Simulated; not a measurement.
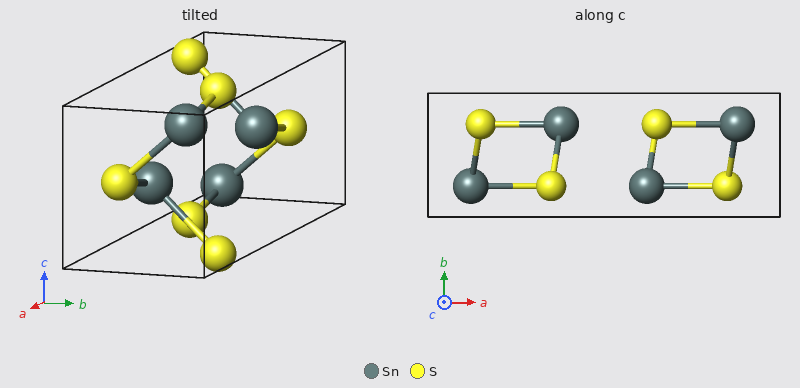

This ball-and-stick model is shown slightly off an axis and along the c axis. The outline marks the conventional unit cell.

SnS, space group Pnma (No. 62), a = 11.446 Å, b = 4.023 Å, c = 4.454 Å, α = 90.00°, β = 90.00°, γ = 90.00°. Its origin is a structure as deposited in the Crystallography Open Database. Earlier steps of the study may have refined or changed the cell and positions. An electronic-structure calculation with the program was run on it.

This one geometry was computed with an electronic-structure code (DFT, plane waves, PAW) at four levels of theory: LDA, PBE with spin-orbit coupling, r2SCAN and PBE.

Question: Which level gives the highest pressure at this volume, and what does that say about its equilibrium volume?

Answer: Highest: PBE with spin-orbit coupling (0.0 GPa) and PBE (0.0 GPa), which points to the largest equilibrium volume. Lowest, with the smallest volume: LDA (-4.3 GPa). Levels within 0.5 GPa of each other can't be told apart.

Question: How does the band gap change with the level of theory?

Answer: LDA: a gap of 0.90 eV, indirect; PBE with spin-orbit coupling: a gap of 0.92 eV, indirect; PBE: a gap of 0.95 eV, indirect; r2SCAN: a gap of 1.17 eV, indirect.

Question: Collect the results in a table.

Answer:
| level | cutoff (eV) | k-mesh of the run's cell | gap (eV) | pressure (GPa) |
| --- | --- | --- | --- | --- |
| LDA | 420 | 4×8×6 | 0.90 | -4.3 |
| PBE with spin-orbit coupling | 420 | 4×8×6 | 0.92 | 0.0 |
| r2SCAN | 500 | 4×8×6 | 1.17 | -1.2 |
| PBE | 420 | 4×8×6 | 0.95 | 0.0 |

Gaps are taken on the k-mesh, the band path or extra points of each run.

Wall times with 8 atoms in the input: PBE single point, 2.5 min; LDA single point, 2.7 min; r2SCAN single point, 3.8 min; PBE single point with spin-orbit coupling, 7 min. They ran on 2 threads of Intel Xeon Platinum 8259CL (Skylake/Cascade Lake). Launch command: `dft run input.yaml --threads 2 --pin off --max-ram 5120MiB --backend cpu --events-out ev --progress --plain --runs-dir out`. Each time covers all that its run computed. The hosts were shared, so the times are rough. The program was a development build.
